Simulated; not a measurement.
**W: 5 runs along one coordinate**

System: W (I4/mmm, 1 atom in the cell).
Method: DFT r2SCAN, scalar-relativistic, plane waves, PAW, no spin polarisation.

The 5 runs differ only in the geometry, by a strain of the cell at fixed fractional positions. Against run 3, the strain is εxx = η and εyy = η. The structure derives from an entry of the Crystallography Open Database.

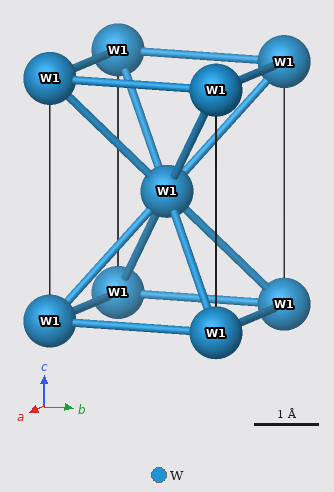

Figure 1. The structure of run 3 (ball-and-stick view of the cell 2 times as large as that of the calculation, set on its symmetry axes, seen slightly off an axis; atoms are numbered from 1 in the order of the input). An atom can appear more than once, as a periodic image.

### Input of run 3
```yaml
crystal:
  lattice:
    - [0.0, 2.0085763245, 1.9483190348]
    - [2.0085763245, 0.0, 1.9483190348]
    - [2.0085763245, 2.0085763245, 0.0]
  atoms:
    - { symbol: W, position: [0.0, 0.0, 0.0] }
basis:
  ecutwfc: 500
kpoints:
  mp_grid: { grid: [26, 26, 26] }
hamiltonian:
  xc: r2scan
scf:
  occupations: { method: gaussian, width: 0.15 }
output:
  forces: true
  stress: true
  eigenvalues: true
```

Command:
```bash
dft run input.yaml --threads 2 --pin off --max-ram 5120MiB --backend cpu --events-out ev --progress --plain --runs-dir out
```

Lattice vectors (Å) and fractional positions of run 3:
```
   0.000000    2.008576    1.948319
   2.008576    0.000000    1.948319
   2.008576    2.008576    0.000000
W   0.000000  0.000000  0.000000
```

Run 4 differs from it as follows:
```diff
-    - [0.0, 2.0085763245, 1.9483190348]
-    - [2.0085763245, 0.0, 1.9483190348]
-    - [2.0085763245, 2.0085763245, 0.0]
+    - [0.0, 2.0387049694, 1.9483190348]
+    - [2.0387049694, 0.0, 1.9483190348]
+    - [2.0387049694, 2.0387049694, 0.0]
```

### Results, with one run withheld

```tsv
run	strain parameter η (%)	free energy per atom, from the lowest run given (meV)	pressure (GPa)
1	−3.0000	169.75	32.37
2	−1.5000	91.06	20.30
3	0.0000	37.82	9.63
4	1.5000	?	?
5	3.0000	0.00	−8.17
```

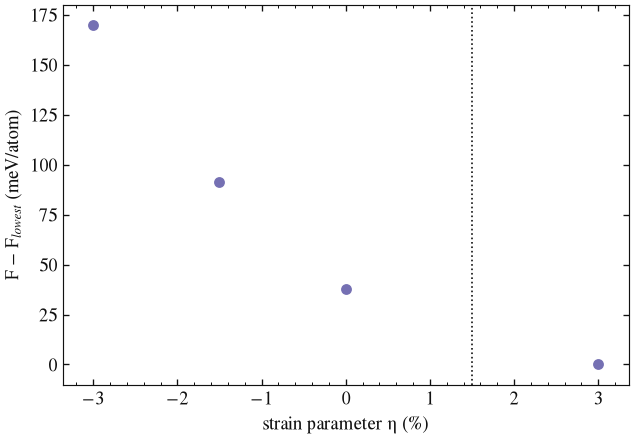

Figure 2. Free energy per atom of the runs given; the dotted line marks run 4.

What should run 4 give?

A quadratic polynomial in the coordinate, fitted to the 4 runs given, misses them by at most 0.56 meV per atom. With x = η + 0.3750, it reads F = 48.733 − 32.195 x + 5.2672 x² (meV per atom). At run 4 it gives 6.88 meV per atom, and the run itself gives 7.94. The fit has its minimum at η = 2.6812 %. The fit misses that run by 1.06 meV per atom.

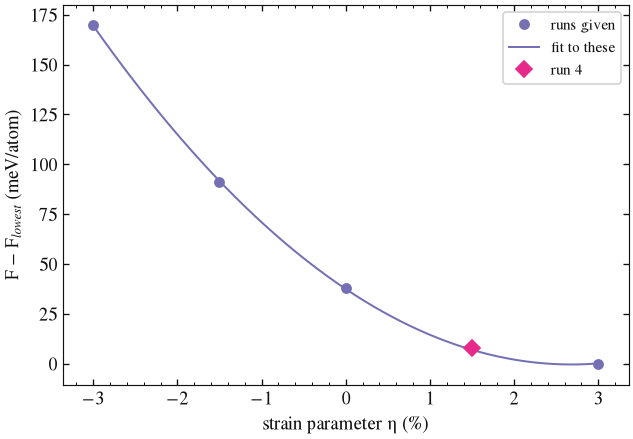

Figure 3. The fit and the withheld run.

### Output, shortened to warnings, some set-up lines, iterations and results (run 4)
```
Basis set: ecut = 500 eV, 395 PW (Γ), exchange–correlation on 96×96×96 points (64 copies of the dense FFT grid, shifted against one another)
Symmetry: 16 space group operations
k-points: 1330 of 17576
Initial density: superposition of atomic densities (neutral atoms: chi_scale 0, normalization atom), corrected by the library's trained network
[...]
SCF iter   1: F=—  HF=-10396.761751 eV  |F-HF|=—  |Δ(HF+E_count)|=         —  Δρ=7.66e-3  dr2=4.60e-3  dr2_τ=4.46e-2  ethr=1.77e-3  ⟨swp⟩=5.0  Hψ=83562  notcnv=0
SCF iter   2: F=—  HF=-10396.775212 eV  |F-HF|=—  |Δ(HF+E_count)|=   1.35e-2  Δρ=3.93e-3  dr2=7.40e-4  dr2_τ=1.08e-4  ethr=3.28e-5  ⟨swp⟩=2.5  Hψ=31372  notcnv=0
SCF iter   3: F=—  HF=-10396.775813 eV  |F-HF|=—  |Δ(HF+E_count)|=   6.00e-4  Δρ=1.20e-3  dr2=6.67e-5  dr2_τ=1.72e-5  ethr=5.28e-6  ⟨swp⟩=2.2  Hψ=18189  notcnv=0
SCF iter   4: F=—  HF=-10396.775868 eV  |F-HF|=—  |Δ(HF+E_count)|=   5.49e-5  Δρ=7.48e-5  dr2=4.17e-7  dr2_τ=1.87e-7  ethr=4.77e-7  ⟨swp⟩=2.7  Hψ=22387  notcnv=0
SCF iter   5: F=-10396.775868 eV  HF=-10396.775868 eV  |F-HF|=1.72e-8  |Δ(HF+E_count)|=   2.70e-7  Δρ=1.78e-5  dr2=1.77e-8  dr2_τ=3.21e-9  ethr=2.98e-9  ⟨swp⟩=2.3  Hψ=22842  …
SCF iter   6: F=-10396.775868 eV  HF=-10396.775868 eV  |F-HF|=6.73e-11  |Δ(HF+E_count)|=   2.12e-8  Δρ=1.25e-6  dr2=9.68e-11  dr2_τ=2.81e-11  ethr=1.26e-10  ⟨swp⟩=2.4  …
SCF 1 converged in 6 iterations: F = -10396.775868 eV  dr2 = 9.68e-11
SCF converged after 6 iterations
Free energy (F): -10396.775868 eV
Harris-Foulkes:  -10396.775868 eV  (|F-HF|=6.73e-11)
Internal energy: -10396.763932 eV  (E = F + TS)
E sigma→0 (E₀):  -10396.769900 eV
Entropy (-TS):   -0.011936 eV (-11.936 meV/atom)
Fermi energy:    21.542055 eV
--- Per-component energies (eV) ---
  E_band       = -102.058566
  E_kinetic    = 450.286181
  E_local      = -615.621878  (includes V_loc(G=0)·N_el)
  E_nonlocal   = 1.399287
  E_hartree    = 220.548315
  E_xc         = -248.717466
  E_vxc        = -259.513628  (∫ρ·V_xc dr)
  E_paw        = -8593.148990  (= ΣΔE_a)
  E_vpaw       = -133.147674  (= ΣTr[D̂ρ^β])
  E_aug_tail   = -0.000047  (compensation charges beyond the density's cutoff)
  E_vtau       = 13.442656  (kinetic-family band-sum trace: ∫τ·v_τ [+ j·A + Jᵃ·Aᵃ] dr)
  E_ewald      = -1610.921386
  E_core_change = -0.587949  (= ΣΔE_core)
  E_smearing   = -0.011936  (= −TS)
  E_closure    = -0.000000  (closes the sum)
  Σ components = -10396.775868   (vs F -10396.775868, Δ=0.00e0)
--- Forces (eV/Å), atoms counted from 1 ---
  atom   1  W     -0.00000000     0.00000000     0.00000000
  max |Σ_I F_I| component: 9.86e-32 eV/Å
--- Stress (GPa, compression-positive) ---
        6.289091       0.000000      -0.000000
        0.000000       6.289091      -0.000000
       -0.000000      -0.000000     -11.907638
  P = ⅓ Tr σ = 0.2235 GPa (2.235 kbar)
```

Notes: Spin–orbit coupling is left out, which matters for W.

Timing: 5 timed runs behind this (r2SCAN single point) needed 2.4 to 8.3 s of wall time each (median 7.1 s), on 2 threads of virtual AMD Turin (Zen 5). The hosts were shared, so the times are rough. The program was a development build.
